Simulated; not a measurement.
Single-point calculation, with input and output: EuGe3Rh (part 1 of 2)

- system: EuGe3Rh (10 atoms in the cell)
- method: DFT PBE+U, scalar-relativistic, plane waves, PAW, Ueff = 6 eV on Eu f, spin-polarised

The structure derives from a Materials Project entry. Figures and captions count atoms from 1; the log counts them from 0 in places.

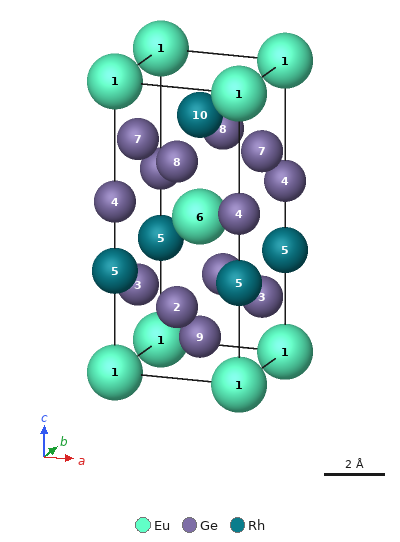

*The structure as given in the input (spheres-only view of the cell of the calculation, seen slightly off an axis; atoms are numbered from 1 in the order of the input).*

The input
```yaml
crystal:
  lattice:
    - [4.4670517531, 0.0, 0.0]
    - [0.0, 4.4670517531, 0.0]
    - [0.0, 0.0, 10.1821802568]
  atoms:
    - { symbol: Eu, position: [0.0, 0.0, -0.0003208174], spin: 7.0 }
    - { symbol: Ge, position: [0.5, 0.0, 0.2451452506] }
    - { symbol: Ge, position: [0.0, 0.5, 0.2451452506] }
    - { symbol: Ge, position: [0.0, 0.0, 0.5868115552] }
    - { symbol: Rh, position: [0.0, 0.0, 0.3490187711] }
    - { symbol: Eu, position: [0.5, 0.5, 0.4996791826], spin: -7.0 }
    - { symbol: Ge, position: [1.0, 0.5, 0.7451452506] }
    - { symbol: Ge, position: [0.5, 1.0, 0.7451452506] }
    - { symbol: Ge, position: [0.5, 0.5, 1.0868115552] }
    - { symbol: Rh, position: [0.5, 0.5, 0.8490187711] }
basis:
  ecutwfc: 420
  ecutrho_ratio: 4
kpoints:
  mp_grid: { grid: [3, 3, 2] }
hamiltonian:
  xc: pbe
  hubbard: { sites: [{ species: Eu, l: f, u_eff: 6.0 }] }
scf:
  occupations: { method: gaussian, width: 0.05 }
output:
  forces: true
  stress: true
  eigenvalues: true
  populations: true
  hubbard: { sites: [{ species: Eu, l: f }] }
magnetization:
  spin_polarized: true
```

Launch command:
```bash
dft run input.yaml --threads 8 --pin off --max-ram 22528MiB --backend cpu --events-out ev --progress --plain --runs-dir out
```

What the program printed
```
Eu: projections on atomic orbitals take those of the free atom [Kr 4d10] 4f7 5s2 5p6 5d0 6s2, of charge +0.00 (hamiltonian.pseudopotentials.projection_atoms); the dataset's partial waves leave at most 1.0e-3 of an orbital's norm unspanned inside its sphere
Ge: projections on atomic orbitals take those of the free atom [Ar] 3d10 4s2 4p2, of charge +0.00 (hamiltonian.pseudopotentials.projection_atoms); the dataset's partial waves leave at most 1.2e-6 of an orbital's norm unspanned inside its sphere
Rh: projections on atomic orbitals take those of the free atom [Ar 3d10] 4s2 4p6 4d8 5s1, of charge +0.00 (hamiltonian.pseudopotentials.projection_atoms); the dataset's partial waves leave at most 8.9e-6 of an orbital's norm unspanned inside its sphere
Engine: dft, aarch64-unknown-linux-gnu
Pseudopotentials: kind: paw
Pseudopotential: Eu, paw, valence charge 17, recommended cutoff 420 eV (normal), Eu.paw
Pseudopotential: Ge, paw, valence charge 14, recommended cutoff 420 eV (normal), Ge.paw
Pseudopotential: Rh, paw, valence charge 17, recommended cutoff 420 eV (normal), Rh.paw
Functional definition: PBE
  parameter kappa = 0.804
  parameter beta = 0.06672455060314922
  exchange = pbe_x(kappa = kappa, mu = beta*pi^2/3)
  correlation = pbe_c(beta = beta)
Crystal: 10 atoms, lattice volume = 203.181 Å³
Basis set: ecut = 420 eV, 3987 PW (Γ), exchange–correlation on 60×60×144 points (8 copies of the dense FFT grid, shifted against one another)
Bands: 100, of which v1, the nominal top of the filled ones, is band 76 counted from 1 (75 counted from 0)
Symmetry: 8 space group operations
Space group: P4mm (ITA 99), of the structure as read, at distance tolerance 5.9e-5 Å
Magnetic group: BNS 99.170 (UNI 830), of the structure as read, at distance tolerance 5.9e-5 Å
k-points: 6 of 18
Non-local potential: Eu, projectors of the file, l = 0: 3, l = 1: 2, l = 2: 2, l = 3: 3
Non-local potential: Ge, projectors of the file, l = 0: 2, l = 1: 2, l = 2: 3, l = 3: 1
Non-local potential: Rh, projectors of the file, l = 0: 3, l = 1: 2, l = 2: 2, l = 3: 1
PAW form: soft (Blöchl's): semilocal exchange-correlation on the pseudo side does not see the compensation charge
PAW one-centre angular grid: Eu, 590 points (default); XC on 64 Gauss nodes
PAW one-centre angular grid: Ge, 590 points (default); XC on 64 Gauss nodes
PAW one-centre angular grid: Rh, 590 points (default); XC on 64 Gauss nodes
Initial density: superposition of atomic densities (chi_scale 0.1, normalization cell, long waves kept (reshape's long-wave potential 0.01 eV rms))
Starting magnetic order: antiferromagnet; a translation exchanges its spin sublattices: spin-degenerate at every k-point
Initial wavefunctions: pseudopotential atomic-orbital guess
Functional: x = pbe(κ = 0.804, μ = 0.2195149727645171), c = pbe(β = 0.06672455060314922)
SCF iter   1: F=—  HF=-56114.334085 eV  |F-HF|=—  |Δ(HF+E_count)|=         —  Δρ=5.68e-2 (↑5.68e-2 ↓5.68e-2)  dr2=3.15e1  dr2_m=1.04e0  M=0.000 μB ∫|m|=14.140 μB  β_m=0.30  ethr=3.10e-3  ⟨swp⟩=5.9  Hψ=4127  notcnv=0  defer=9
preconditioner: auto → Resta (q_TF=auto, 2.599 Å⁻¹)  ε∞=3.6  [insulator: Δε(μ)=0.336 eV  Ē_g=18.665 eV  σ=0.050 eV  W_gap=1.00  n_scr=56 (ndim 8)  ℏωp=29.9 eV  f_vac=0.000  D(μ)=0.04/eV (n_scr^D=0)  ε∞_Penn≈3.6]
spin=Collinear: Resta preconditioning applied to the charge; magnetization (m = ρ↑ − ρ↓) channel mixes plain (no charge-response kernel on spin).
SCF iter   2: F=—  HF=-56113.281316 eV  |F-HF|=—  |Δ(HF+E_count)|=    1.05e0  Δρ=2.16e-2 (↑2.16e-2 ↓2.16e-2)  dr2=3.06e0  dr2_m=3.82e-1  M=-0.002 μB ∫|m|=13.883 μB  β_m=0.28  ethr=3.10e-3  ⟨swp⟩=2.3  Hψ=2560  notcnv=0
SCF iter   3: F=—  HF=-56113.100446 eV  |F-HF|=—  |Δ(HF+E_count)|=   1.81e-1  Δρ=1.73e-2 (↑1.73e-2 ↓1.73e-2)  dr2=9.03e-1  dr2_m=2.78e-1  M=0.000 μB ∫|m|=14.103 μB  β_m=0.52  ethr=2.01e-3  ⟨swp⟩=2.2  Hψ=1550  notcnv=0
SCF iter   4: F=—  HF=-56114.848675 eV  |F-HF|=—  |Δ(HF+E_count)|=    1.75e0  Δρ=6.23e-3 (↑6.23e-3 ↓6.21e-3)  dr2=2.83e-1  dr2_m=1.75e-2  M=-0.000 μB ∫|m|=14.290 μB  β_m=0.59  ethr=5.94e-4  ⟨swp⟩=4.2  Hψ=2595  notcnv=0
SCF iter   5: F=—  HF=-56114.875879 eV  |F-HF|=—  |Δ(HF+E_count)|=   2.72e-2  Δρ=1.31e-3 (↑1.30e-3 ↓1.31e-3)  dr2=1.17e-2  dr2_m=1.98e-4  M=0.000 μB ∫|m|=14.326 μB  β_m=0.60  ethr=1.86e-4  ⟨swp⟩=3.3  Hψ=2628  notcnv=0
SCF iter   6: F=—  HF=-56114.889378 eV  |F-HF|=—  |Δ(HF+E_count)|=   1.35e-2  Δρ=1.28e-3 (↑1.28e-3 ↓1.24e-3)  dr2=7.84e-3  dr2_m=1.11e-3  M=-0.000 μB ∫|m|=14.308 μB  β_m=0.80  ethr=7.68e-6  ⟨swp⟩=2.0  Hψ=2011  notcnv=0
SCF iter   7: F=—  HF=-56114.895216 eV  |F-HF|=—  |Δ(HF+E_count)|=   5.84e-3  Δρ=9.58e-4 (↑9.07e-4 ↓9.58e-4)  dr2=1.60e-2  dr2_m=1.95e-4  M=0.002 μB ∫|m|=14.310 μB  β_m=0.63  ethr=5.16e-6  ⟨swp⟩=2.8  Hψ=2207  notcnv=0
SCF iter   8: F=—  HF=-56114.894793 eV  |F-HF|=—  |Δ(HF+E_count)|=   4.23e-4  Δρ=4.73e-4 (↑4.73e-4 ↓4.45e-4)  dr2=2.47e-3  dr2_m=7.33e-5  M=-0.001 μB ∫|m|=14.310 μB  β_m=0.62  ethr=5.16e-6  ⟨swp⟩=2.3  Hψ=1492  notcnv=0
SCF iter   9: F=—  HF=-56114.895645 eV  |F-HF|=—  |Δ(HF+E_count)|=   8.53e-4  Δρ=3.40e-4 (↑3.40e-4 ↓3.30e-4)  dr2=5.37e-4  dr2_m=9.09e-5  M=-0.000 μB ∫|m|=14.306 μB  β_m=0.64  ethr=1.63e-6  ⟨swp⟩=2.1  Hψ=1669  notcnv=0
SCF iter  10: F=—  HF=-56114.895843 eV  |F-HF|=—  |Δ(HF+E_count)|=   1.97e-4  Δρ=9.01e-5 (↑9.01e-5 ↓8.85e-5)  dr2=3.80e-5  dr2_m=7.04e-6  M=0.000 μB ∫|m|=14.306 μB  β_m=0.69  ethr=3.53e-7  ⟨swp⟩=2.3  Hψ=2269  notcnv=0
Initial density: handed on by an earlier stage of this run
iter 1 solved again at ethr=4.19e-8 eV; its pass at ethr=6.58e-7 eV (dr2=6.37e-5 eV) is discarded
SCF iter   1: F=—  HF=-56114.895882 eV  |F-HF|=—  |Δ(HF+E_count)|=         —  Δρ=1.65e-4 (↑1.65e-4 ↓1.63e-4)  dr2=1.22e-4  dr2_m=2.49e-5  M=0.000 μB ∫|m|=14.304 μB  ethr=4.19e-8  ⟨swp⟩=2.9  Hψ=8652  notcnv=0
iteration 1: the SCF starts in the orbital order of the open f shells that the search before it chose, by its bands or by converging an SCF in each of two, with that order's moments; no other order was found more than 0.2 meV higher (one found slightly lower counts as degenerate)
preconditioner: auto → Resta (q_TF=auto, 2.599 Å⁻¹)  ε∞=3.5  [insulator: Δε(μ)=0.240 eV  Ē_g=18.823 eV  σ=0.050 eV  W_gap=0.75  n_scr=56 (ndim 8)  ℏωp=29.9 eV  f_vac=0.000  D(μ)=4.01/eV (n_scr^D=26)  ε∞_Penn≈3.5]
spin=Collinear: Resta preconditioning applied to the charge; magnetization (m = ρ↑ − ρ↓) channel mixes plain (no charge-response kernel on spin).
SCF iter   2: F=—  HF=-56114.896044 eV  |F-HF|=—  |Δ(HF+E_count)|=         —  Δρ=2.85e-4 (↑2.85e-4 ↓2.82e-4)  dr2=6.20e-4  dr2_m=4.38e-5  M=-0.000 μB ∫|m|=14.307 μB  β_m=0.30  ethr=4.19e-8  ⟨swp⟩=3.0  Hψ=2558  notcnv=0
Mixer restart at iter 2: flushing history
SCF iter   3: F=—  HF=-56114.895902 eV  |F-HF|=—  |Δ(HF+E_count)|=   1.42e-4  Δρ=8.22e-5 (↑8.22e-5 ↓8.04e-5)  dr2=8.02e-5  dr2_m=1.49e-6  M=0.000 μB ∫|m|=14.306 μB  β_m=0.33  ethr=4.19e-8  ⟨swp⟩=2.0  Hψ=2286  notcnv=0
SCF iter   4: F=—  HF=-56114.895885 eV  |F-HF|=—  |Δ(HF+E_count)|=   1.68e-5  Δρ=2.84e-5 (↑2.84e-5 ↓2.82e-5)  dr2=1.88e-5  dr2_m=4.71e-8  M=-0.000 μB ∫|m|=14.306 μB  β_m=0.35  ethr=4.19e-8  ⟨swp⟩=2.0  Hψ=1965  notcnv=0
SCF iter   5: F=—  HF=-56114.895881 eV  |F-HF|=—  |Δ(HF+E_count)|=   4.10e-6  Δρ=1.68e-5 (↑1.66e-5 ↓1.68e-5)  dr2=5.19e-6  dr2_m=1.24e-7  M=0.000 μB ∫|m|=14.306 μB  β_m=0.46  ethr=1.24e-8  ⟨swp⟩=1.9  Hψ=1493  notcnv=0
SCF iter   6: F=—  HF=-56114.895880 eV  |F-HF|=—  |Δ(HF+E_count)|=   1.13e-6  Δρ=1.77e-5 (↑1.77e-5 ↓1.76e-5)  dr2=5.13e-6  dr2_m=7.16e-8  M=-0.000 μB ∫|m|=14.305 μB  β_m=0.38  ethr=3.42e-9  ⟨swp⟩=2.0  Hψ=1800  notcnv=0
SCF iter   7: F=—  HF=-56114.895880 eV  |F-HF|=—  |Δ(HF+E_count)|=   3.88e-7  Δρ=6.95e-6 (↑6.95e-6 ↓6.87e-6)  dr2=1.19e-7  dr2_m=4.76e-8  M=0.000 μB ∫|m|=14.305 μB  β_m=0.69  ethr=3.38e-9  ⟨swp⟩=1.3  Hψ=1204  notcnv=0
SCF iter   8: F=—  HF=-56114.895880 eV  |F-HF|=—  |Δ(HF+E_count)|=   4.79e-7  Δρ=1.24e-6 (↑1.24e-6 ↓1.16e-6)  dr2=1.28e-8  dr2_m=1.71e-10  M=-0.000 μB ∫|m|=14.305 μB  β_m=0.69  ethr=7.86e-11  ⟨swp⟩=2.2  Hψ=2107  notcnv=0
SCF iter   9: F=-56114.895880 eV  HF=-56114.895880 eV  |F-HF|=3.11e-9  |Δ(HF+E_count)|=   6.24e-9  Δρ=7.28e-7 (↑6.73e-7 ↓7.28e-7)  dr2=3.14e-9  dr2_m=3.87e-10  M=0.000 μB ∫|m|=14.305 μB  ethr=8.45e-12  ⟨swp⟩=3.5  Hψ=4348  notcnv=0
SCF 1 converged in 9 iterations: F = -56114.895880 eV  dr2 = 3.14e-9
  greatest PAW one-centre occupation: 1.000 electrons in one spin orbital (limit 2), on the Eu atom at site 5 (counted from 0), in its partial waves of l = 0
SCF converged after 19 iterations (10 of them in the search for the orbital order of the open f shells)
Magnetization: 0.0000 μB (76.0000 up, 76.0000 down)
Absolute magnetization: 14.3047 μB (∫|ρ↑−ρ↓|, with the PAW one-centre terms)
Spin contamination: 7.0245 ħ² per cell (⟨S²⟩ above its minimum at these occupations)
Per-site moments (μB) at R_I (Å): [(6.915601693213592, 1.3533769277915761), (-0.0056257826907371855, 1.019407621265282), (-0.005625782690736653, 1.019407621265282), (0.005258998388649142, 0.9987652089824164), (0.0025426673299739294, 0.9987652089824164), (-6.9156006513813315, 1.3533769277915761), (0.005625700993353355, 1.0194076212652823), (0.005625700993352758, 1.0194076212652823), (-0.005259019347888314, 0.9987652089824162), (-0.002542017044143068, 0.9987652089824162)]
Free energy (F): -56114.895880 eV
Harris-Foulkes:  -56114.895880 eV  (|F-HF|=3.11e-9)
Internal energy: -56114.890833 eV  (E = F + TS)
E sigma→0 (E₀):  -56114.893357 eV
Entropy (-TS):   -0.005047 eV (-0.505 meV/atom)
Fermi energy:    12.416127 eV
--- Per-component energies (eV) ---
  E_band       = -975.870906
  E_kinetic    = 2521.182850
  E_local      = -21171.081093  (includes V_loc(G=0)·N_el)
  E_nonlocal   = 4172.665647
  E_hartree    = 8879.251855
  E_xc         = -1254.464134
  E_vxc        = -1354.278720  (∫ρ·V_xc dr)
  E_hubbard    = 0.333891  (on-site DFT+U / exact-exchange correction)
  E_vhub       = -41.141979  (the Hubbard potential's part of the band-sum identity)
  E_paw        = -32069.587531  (= ΣΔE_a)
  E_vpaw       = -2861.727066  (= ΣTr[D̂ρ^β])
  E_aug_tail   = 0.003911  (compensation charges beyond the density's cutoff)
  E_ewald      = -17193.196229
  E_smearing   = -0.005047  (= −TS)
  E_closure    = -0.000000  (closes the sum)
  Σ components = -56114.895880   (vs F -56114.895880, Δ=0.00e0)
--- Forces (eV/Å), atoms counted from 1 ---
  atom   1  Eu    -0.00000000     0.00000000    -0.07893018
  atom   2  Ge    -0.00000000     0.00000000    -0.16665254
  atom   3  Ge     0.00000000     0.00000000    -0.16665254
  atom   4  Ge     0.00000000     0.00000000     0.59986746
  atom   5  Rh     0.00000000     0.00000000    -0.18762312
  atom   6  Eu     0.00000000     0.00000000    -0.07893726
  atom   7  Ge    -0.00000000     0.00000000    -0.16664954
  atom   8  Ge    -0.00000000     0.00000000    -0.16664954
  atom   9  Ge     0.00000000     0.00000000     0.59985225
  atom  10  Rh    -0.00000000     0.00000000    -0.18762048
  max |Σ_I F_I| component: 4.52e-6 eV/Å
--- Stress (GPa, compression-positive) ---
        0.039691       0.000000       0.000000
        0.000000       0.039691       0.000000
        0.000000       0.000000       0.045059
  P = ⅓ Tr σ = 0.0415 GPa (0.415 kbar)
--- Band table (eV; the first three rows and the last of 12) ---
```

Cost: a run of the PBE+U single point behind this (10 atoms in its input) took 14 s of wall time on 8 threads of Arm Neoverse V1, with a peak memory of 1.2 GiB. The host was shared with other jobs. The program was a development build.
